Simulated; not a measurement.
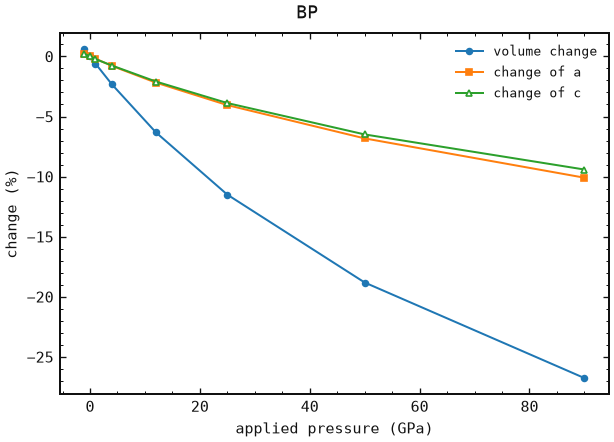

Plotted: volume change, change of a and change of c against applied pressure for BP, space group P6_3mc (No. 186).

Cell as given: a = 3.200 Å, b = 3.200 Å, c = 5.306 Å, α = 90.00°, β = 90.00°, γ = 120.00°; 4 atoms.

Computed with an electronic-structure code: volume, enthalpy and cell of a crystal along a series of hydrostatic pressures at zero temperature, keeping its symmetry; changes are against the given cell; the k mesh follows the cell and the gap; plane waves with PAW datasets, Γ-centred k mesh. Level: PBE, no spin polarisation.

- wave cutoff: 420 eV
- occupations: Gaussian
- k mesh at zero pressure: 12×12×6
- smearing width at zero pressure: 0.02 eV

The change of b equals the change of a.

Read off the course of the volume change.

Answer. It falls from 0.61 % at applied pressure −1 GPa to −26.76 % at 90 GPa.

Read off the course of the change of a.

Answer. It falls from 0.20 % at applied pressure −1 GPa to −10.09 % at 90 GPa.

Read off the course of the change of c.

Answer. It falls from 0.22 % at applied pressure −1 GPa to −9.41 % at 90 GPa.

Note: a crossing between the sampled k points may be missed; far from the equilibrium volume.

Run times: 8 timed runs behind this (inputs of 4 atoms) took 6.1 to 61 s of wall time each (median 18 s), on 1 to 4 threads of Intel Xeon 6975P-C (Granite Rapids) or Intel Xeon Platinum 8488C (Sapphire Rapids). Among them: PBE cell relaxation, 6.1 s on 4 threads. The hosts were shared, and the program was a development build.
